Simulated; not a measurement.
System: WN₂, space group P-6m2 (No. 187).

Starting cell:
```yaml
crystal:
  lattice:
    - [2.91641, 0.00000, 0.00000]
    - [-1.45821, 2.52569, 0.00000]
    - [0.00000, 0.00000, 3.90111]
  atoms:
    - { symbol: W, position: [0.66667, 0.33333, 0.50000] }
    - { symbol: N, position: [0.00000, 0.00000, 0.81825] }
    - { symbol: N, position: [0.00000, 0.00000, 0.18175] }
```

How it was computed, with an electronic-structure code: deformation of a crystal at fixed volume, lengths along the axis scaled against those across it, fractional coordinates fixed, by plane-wave density functional theory with PAW datasets, free energies less that of the undisturbed cell, pressure positive in compression; scalar-relativistic. Level: PBEsol, no spin polarisation.

- wave cutoff: 420 eV
- k mesh: 12×12×8
- occupations: Gaussian
- smearing width: 0.05 eV
- k shift: (0, 0, 0) (mesh steps)
- start: as given
- path: axial
- axis direction: (0, 0, 1) (Cartesian unit vector)

What does the calculation give for the energy change, pressure and gap on the k mesh against relative axial ratio? The relative axial ratio takes the values 0.80, 0.85, 0.92, 0.96, 1.00, 1.05, 1.10, 1.20, 1.30.

The energy change is 690 meV/atom at relative axial ratio 0.80 and 899 meV/atom at 1.30; the lowest computed point is at relative axial ratio 1.00 (0 meV/atom), in a single well. The pressure goes from 24.0 GPa at relative axial ratio 0.80 to −7.4 GPa at 1.30, not monotonically, with a low of −11.1 GPa at 1.20, and changes sign near 0.94. The gap on the k mesh is closed at 4 of the 9 points and is largest, 1.129 eV, at 1.00.

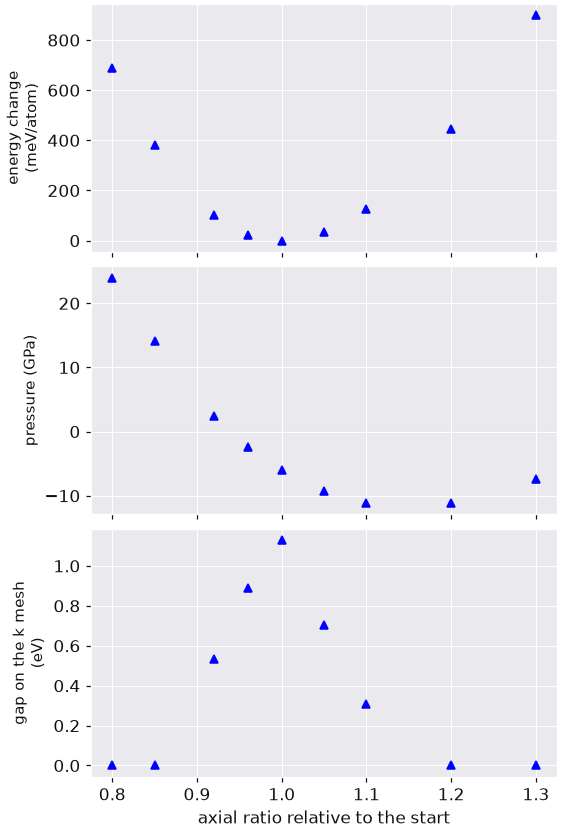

Caveats: gap closes along the scan on a mesh chosen for the insulator; reference crystal is not relaxed; the atomic fractions, and in a volume scan the shape, are frozen while scaling, which makes layered, chain and framework solids too stiff.

Cost: 9 of the runs behind this (PBEsol single point; inputs of 3 atoms) took 3.4 to 5 s of wall time each (median 3.7 s), on one thread of Intel Xeon Platinum 8259CL (Skylake/Cascade Lake). Launch command: `dft run input.yaml --threads 1 --pin off --max-ram 2560MiB --backend cpu --events-out ev --progress --plain --runs-dir out`. The hosts were shared with other jobs. The program was a development build.
